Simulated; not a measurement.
# AlGaP₂: a line through an energy map, part 2 of 2

How does the energy of AlGaP2 (P-4m2, No. 115; 4 atoms in the cell) vary with volume per atom at fixed shape, at shift of P3 along [0 0 1] = 0.083 Å?

DFT PBEsol, scalar-relativistic, plane waves, PAW. The steps go on from the part before.

## Step 8: The run at (0.083 Å, 21.25 Å³)

The input, input.yaml:

```yaml
crystal:
  lattice:
    - [3.9182785412, 0.0, 0.0]
    - [0.0, 3.9182785412, 0.0]
    - [0.0, 0.0, 5.5358898163]
  atoms:
    - { symbol: Al, position: [0.5, 0.5, 0.5] }
    - { symbol: Ga, position: [0.0, 0.0, 0.0] }
    - { symbol: P, position: [0.0, 0.5, 0.2649943796] }
    - { symbol: P, position: [0.5, 0.0, 0.7350056204] }
basis:
  ecutwfc: 420
kpoints:
  mp_grid: { grid: [8, 8, 6] }
hamiltonian:
  xc: pbesol
  pseudopotentials: { kind: paw, paw: { folder: soft_1 } }
scf:
  occupations: { method: gaussian, width: 0.05 }
output:
  forces: true
  stress: true
  eigenvalues: true
  write_density: true
  write_potential: true
  elf: true
  volumetric_format: npy
```

On the command line:

```bash
> dft run input.yaml --threads 1 --pin off --max-ram 2048MiB --backend cpu --events-out ev --progress --plain --runs-dir out
```

The log of the run, shortened:

```text
[...]
SCF converged after 8 iterations
Free energy (F): -5749.649201 eV
[...]
E sigma→0 (E₀):  -5749.649201 eV
Fermi energy:    6.079950 eV
[...]
--- Forces (eV/Å), atoms counted from 1 ---
  atom   1  Al     0.00000000     0.00000000     0.00000000
  atom   2  Ga    -0.00000000     0.00000000     0.00000000
  atom   3  P      0.00000000     0.00000000    -1.05313526
  atom   4  P      0.00000000     0.00000000     1.05313526
[...]
--- Stress (GPa, compression-positive) ---
       -2.850823       0.000000      -0.000000
        0.000000      -2.850823       0.000000
       -0.000000       0.000000      -3.724461
  P = ⅓ Tr σ = -3.1420 GPa (-31.420 kbar)
--- Band table (eV; the first three rows and the last of 60) ---
  k-point 0: bands = ["-8.8398", "-8.7721", "-8.7721", "-8.7343", "-8.7218", "-6.2414", "-3.7655", "-0.4433", "3.1452", "3.1452", "5.2454", "5.4677", "5.4677", "7.1029", "7.2627", "7.9827", "9.6034"]
[...]
```

It took 15 s on 1 thread of Arm Neoverse V1, shared host; peak memory 0.38 GiB.

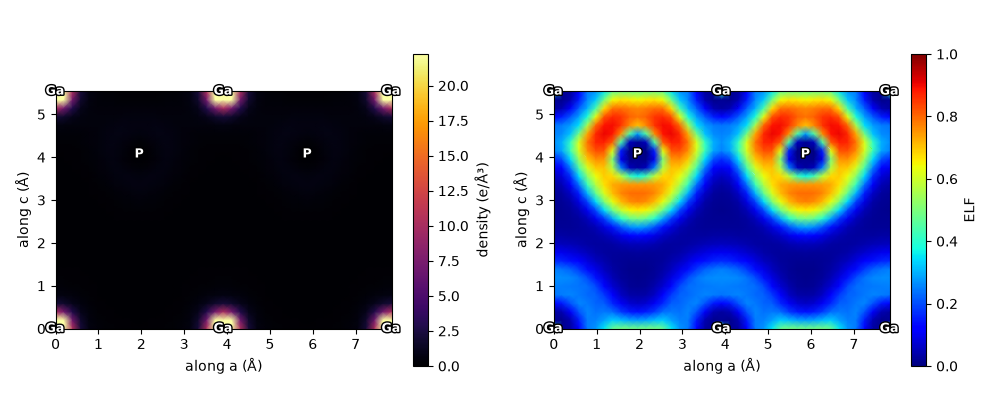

Density (left) and ELF (right) in a lattice plane of the grid's cell (edges 3.92 and 5.54 Å, at 0.000 of the third edge), which holds Ga and P. Only atoms in the plane are labelled; the density scale stops at 22.25 e/Å³. Both are smooth fields of the valence electrons: close to the nuclei they are not physical.

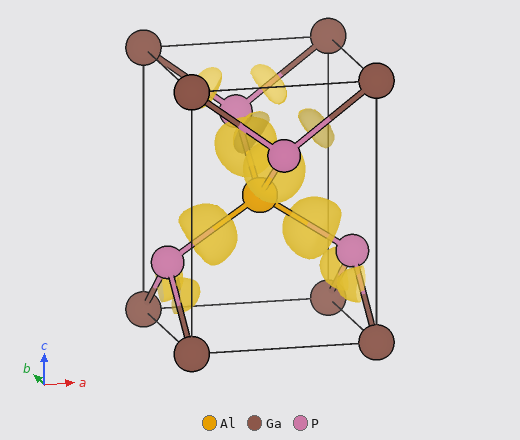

Surface of ELF = 0.84, drawn in one cell.

Outside the cores ELF peaks at 0.95 on the Al–P line, 1.1 Å from Al; 0.90 on the P–Ga line, 0.9 Å from P.

Energy on the map's scale: 33 meV/atom.

## Step 9: Variant: starting moments, spin_polarized true, ecutwfc left out

The input, input.yaml:

```yaml
crystal:
  lattice:
    - [3.9182785412, 0.0, 0.0]
    - [0.0, 3.9182785412, 0.0]
    - [0.0, 0.0, 5.5358898163]
  atoms:
    - { symbol: Al, position: [0.5, 0.5, 0.5], spin: -4.0 }
    - { symbol: Ga, position: [0.0, 0.0, 0.0], spin: -2.0 }
    - { symbol: P, position: [0.0, 0.5, 0.2649943796], spin: 0.5 }
    - { symbol: P, position: [0.5, 0.0, 0.7350056204], spin: 0.5 }
kpoints:
  mp_grid: { grid: [8, 8, 6] }
hamiltonian:
  xc: pbesol
  pseudopotentials: { kind: paw, paw: { folder: soft_1 } }
scf:
  occupations: { method: gaussian, width: 0.05 }
output:
  forces: true
  eigenvalues: true
  stress: true
magnetization:
  spin_polarized: true
```

On the command line:

```bash
> dft run input.yaml --threads 1 --pin off --max-ram 2048MiB --backend cpu --events-out ev --progress --plain --runs-dir out
```

The log of the run, shortened:

```text
Warning: <dir> the record states the generating functional pbe (its physics header spells it `PBE`), which answers neither for hamiltonian.xc's functional nor for the pbesol family's — results may be inconsistent (PPs are generated against a specific XC)
[...]
Warning: RAYON_NUM_THREADS=1 ignored (pool sized by the plan → 1); use --threads N
[...]
[... 5 set-up lines as earlier in the session ...]
[...]
Crystal: 4 atoms, lattice volume = 84.992 Å³
Basis set: ecut = 420 eV, 1675 PW (Γ), exchange–correlation on 54×54×80 points (8 copies of the dense FFT grid, shifted against one another)
Bands: 21, of which v1, the nominal top of the filled ones, is band 13 counted from 1 (12 counted from 0)
[... 1 set-up line as earlier in the session ...]
Space group: P-4m2 (ITA 115), of the structure as read, at distance tolerance 4.4e-5 Å
[...]
WARN: the starting moments were not kept: the SCF closed with an absolute magnetisation of 1.2e-6 μB, where they sum to 7 μB in size (4 sites). That is at most 0.1 of that sum. Measured as dr2_m measures the in/out step, that magnetisation stands 1.4e-13 eV from none, at or under the [...]
SCF converged after 17 iterations
Magnetization: 0.0000 μB (13.0000 up, 13.0000 down)
Absolute magnetization: 0.0000 μB (∫|ρ↑−ρ↓|, with the PAW one-centre terms)
Spin contamination: 0.0000 ħ² per cell (⟨S²⟩ above its minimum at these occupations)
Per-site moments (μB) at R_I (Å): [(2.7749139875308817e-9, 0.9700976752414969), (-1.1320421676093175e-7, 1.0095937360840568), (8.728721974450721e-8, 0.9700976752414969), (8.728721964696646e-8, 0.9700976752414971)]
Free energy (F): -5749.649201 eV
[...]
E sigma→0 (E₀):  -5749.649201 eV
Fermi energy:    6.079989 eV
[...]
--- Forces (eV/Å), atoms counted from 1 ---
  atom   1  Al    -0.00000000     0.00000000     0.00000000
  atom   2  Ga    -0.00000000     0.00000000     0.00000000
  atom   3  P      0.00000000     0.00000000    -1.05310780
  atom   4  P      0.00000000     0.00000000     1.05310780
[...]
--- Stress (GPa, compression-positive) ---
       -2.850877       0.000000      -0.000000
        0.000000      -2.850877       0.000000
       -0.000000       0.000000      -3.724574
  P = ⅓ Tr σ = -3.1421 GPa (-31.421 kbar)
--- Band table (eV; the first three rows and the last of 120) ---
  k-point 0 ↑: bands = ["-8.8398", "-8.7721", "-8.7721", "-8.7343", "-8.7218", "-6.2413", "-3.7655", "-0.4432", "3.1452", "3.1452", "5.2454", "5.4678", "5.4678", "7.1030", "7.2628", "7.9828", "9.6034", "9.6034", "9.6275", "14.3607", "14.4121"]
[...]
```

It took 47 s on 1 thread of Arm Neoverse V1, shared host; peak memory 0.47 GiB.

| run | ending | energy change | pressure (GPa) | gap (eV) | force (eV/Å) | cycles | time |
| --- | --- | --- | --- | --- | --- | --- | --- |
| step 8 | converged | 0 | -3.1 | 1.22 | 1.05 | 8 | 15 s |
| variant | converged | 0.0 meV/atom | -3.1 | 1.22 | 1.05 | 17 | 47 s |

With the changed spin polarisation the energy stays within 0.5 meV/atom: no moment survives, so both runs end on the same non-magnetic state.

## Step 10: Point (0.083 Å, 22.20 Å³)

input.yaml, as its differences from that of step 8:

```diff
@@ -2,5 +2,5 @@
   lattice:
-    - [3.9182785412, 0.0, 0.0]
-    - [0.0, 3.9182785412, 0.0]
-    - [0.0, 0.0, 5.5358898163]
+    - [3.9757053653, 0.0, 0.0]
+    - [0.0, 3.9757053653, 0.0]
+    - [0.0, 0.0, 5.6170245716]
   atoms:
@@ -23,5 +23 @@
   eigenvalues: true
-  write_density: true
-  write_potential: true
-  elf: true
-  volumetric_format: npy
```

On the command line:

```bash
> dft run input.yaml --threads 1 --pin off --max-ram 2048MiB --backend cpu --events-out ev --progress --plain --runs-dir out
```

The log of the run, shortened:

```text
[...]
SCF converged after 8 iterations
Free energy (F): -5749.540473 eV
[...]
E sigma→0 (E₀):  -5749.540473 eV
Fermi energy:    5.641357 eV
[...]
--- Forces (eV/Å), atoms counted from 1 ---
  atom   1  Al    -0.00000000     0.00000000     0.00000000
  atom   2  Ga    -0.00000000     0.00000000     0.00000000
  atom   3  P      0.00000000     0.00000000    -0.94511067
  atom   4  P      0.00000000     0.00000000     0.94511067
[...]
--- Stress (GPa, compression-positive) ---
       -5.687804       0.000000      -0.000000
        0.000000      -5.687804       0.000000
       -0.000000       0.000000      -6.410225
  P = ⅓ Tr σ = -5.9286 GPa (-59.286 kbar)
--- Band table (eV; the first three rows and the last of 60) ---
  k-point 0: bands = ["-9.2534", "-9.1941", "-9.1941", "-9.1601", "-9.1521", "-6.4260", "-4.1154", "-0.7346", "2.8049", "2.8049", "4.8215", "5.0179", "5.0179", "6.4749", "6.8616", "7.3814", "9.1227"]
[...]
```

It took 11 s on 1 thread of Arm Neoverse V1, shared host; peak memory 0.38 GiB.

Energy on the map's scale: 60 meV/atom.

## Step 11: Grid point (0.083 Å, 23.14 Å³)

input.yaml, as its differences from that of step 10:

```diff
@@ -2,5 +2,5 @@
   lattice:
-    - [3.9757053653, 0.0, 0.0]
-    - [0.0, 3.9757053653, 0.0]
-    - [0.0, 0.0, 5.6170245716]
+    - [4.031461391, 0.0, 0.0]
+    - [0.0, 4.031461391, 0.0]
+    - [0.0, 0.0, 5.6957987608]
   atoms:
```

On the command line:

```bash
> dft run input.yaml --threads 1 --pin off --max-ram 2048MiB --backend cpu --events-out ev --progress --plain --runs-dir out
```

The log of the run, shortened:

```text
Warning: <dir> the record states the generating functional pbe (its physics header spells it `PBE`), which answers neither for hamiltonian.xc's functional nor for the pbesol family's — results may be inconsistent (PPs are generated against a specific XC)
[...]
Warning: RAYON_NUM_THREADS=1 ignored (pool sized by the plan → 1); use --threads N
[...]
[... 5 set-up lines as earlier in the session ...]
[...]
Crystal: 4 atoms, lattice volume = 92.572 Å³
Basis set: ecut = 420 eV, 1827 PW (Γ), exchange–correlation on 54×54×80 points (8 copies of the dense FFT grid, shifted against one another)
Bands: 17, of which v1, the nominal top of the filled ones, is band 13 counted from 1 (12 counted from 0)
[... 1 set-up line as earlier in the session ...]
[...]
SCF iter   1: F=—  HF=-5749.759567 eV  |F-HF|=—  |Δ(HF+E_count)|=         —  Δρ=4.08e-2  dr2=1.41e0  ethr=3.10e-3  ⟨swp⟩=6.9  Hψ=6420  notcnv=0
[...]
SCF iter   8: F=-5749.373690 eV  HF=-5749.373690 eV  |F-HF|=2.89e-9  |Δ(HF+E_count)|=   4.41e-7  Δρ=3.40e-6  dr2=1.86e-8  ethr=3.85e-10  ⟨swp⟩=8.0  Hψ=5328  notcnv=0
[...]
SCF converged after 8 iterations
Free energy (F): -5749.373690 eV
[...]
E sigma→0 (E₀):  -5749.373690 eV
Fermi energy:    5.176608 eV
[...]
--- Forces (eV/Å), atoms counted from 1 ---
  atom   1  Al    -0.00000000     0.00000000     0.00000000
  atom   2  Ga     0.00000000     0.00000000    -0.00000000
  atom   3  P      0.00000000    -0.00000000    -0.84649304
  atom   4  P      0.00000000    -0.00000000     0.84649304
[...]
--- Stress (GPa, compression-positive) ---
       -7.888853       0.000000       0.000000
        0.000000      -7.888853      -0.000000
        0.000000      -0.000000      -8.482491
  P = ⅓ Tr σ = -8.0867 GPa (-80.867 kbar)
--- Band table (eV; the first three rows and the last of 60) ---
  k-point 0: bands = ["-9.6402", "-9.5880", "-9.5880", "-9.5573", "-9.5529", "-6.5971", "-4.4378", "-1.0030", "2.4933", "2.4933", "4.4311", "4.6057", "4.6057", "5.8377", "6.4933", "6.8789", "8.6780"]
[...]
```

It took 11 s on 1 thread of Arm Neoverse V1, shared host; peak memory 0.39 GiB.

On the map this point reads 102 meV/atom.

## Step 12: What came out

The summary covers parts 1 to 2.

| volume per atom at fixed shape (Å³) | step | energy (meV/atom) | slope (meV/atom per Å³) | pressure (GPa) | band gap on the k-mesh (eV) | largest force on an atom (eV/Å) |
| --- | --- | --- | --- | --- | --- | --- |
| 17.46 | 3 | 171 | −114 | 18.3 | 1.00 | 1.60 |
| 18.41 | 4 | 86 | −68 | 10.8 | 1.08 | 1.44 |
| 19.35 | 5 | 40 | −31 | 5.0 | 1.14 | 1.30 |
| 20.30 | 6 | 25 | −3 | 0.4 | 1.19 | 1.17 |
| 21.25 | 8 | 33 | 20 | −3.1 | 1.22 | 1.05 |
| 22.20 | 10 | 60 | 37 | −5.9 | 1.25 | 0.94 |
| 23.14 | 11 | 102 | 50 | −8.1 | 1.14 | 0.85 |

Energies count from the relaxed crystal. Slopes come from the forces (and the stress, where the cell changes), not from differences of energies.

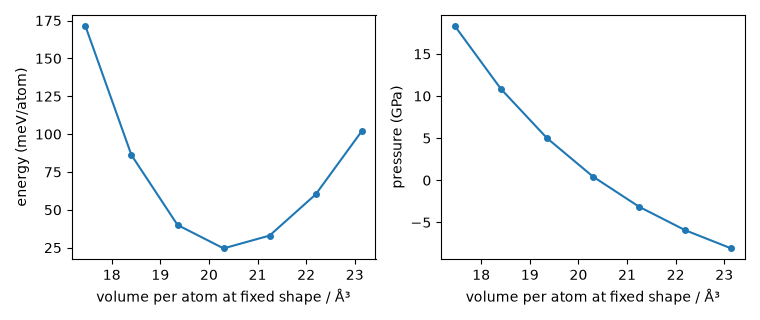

Energy and pressure along the line.

```csv
run,outcome
"step 7, run with occupations.method tetrahedron, lower_state_search light, width left out (against step 6)",0.0 meV/atom
"step 9, run with starting moments, spin_polarized true, ecutwfc left out (against step 8)",0.0 meV/atom
```

What this shows: Along the line the energy is lowest at 20.30 Å³, 25 meV/atom from the zero. Energies and slopes round the minimum, fitted together, put the minimum at 20.405 Å³, with a curvature of about 26 meV/atom per (Å³)². V·d²E/dV² there is about 84 GPa, a bulk modulus under this line's constraint. The well is lopsided: two grid steps out, the energy rises by 62 meV/atom towards smaller values and 36 meV/atom towards larger ones. The highest point computed, at 17.46 Å³, lies 147 meV/atom above the lowest. This is one cut through a surface in two coordinates; the map's lowest point lies off it. A rigid map gives upper bounds: relaxing the other coordinates can only lower a point.

These are semilocal Kohn-Sham gaps, which aren't the measured quantity. Such gaps usually fall short of the measured ones.
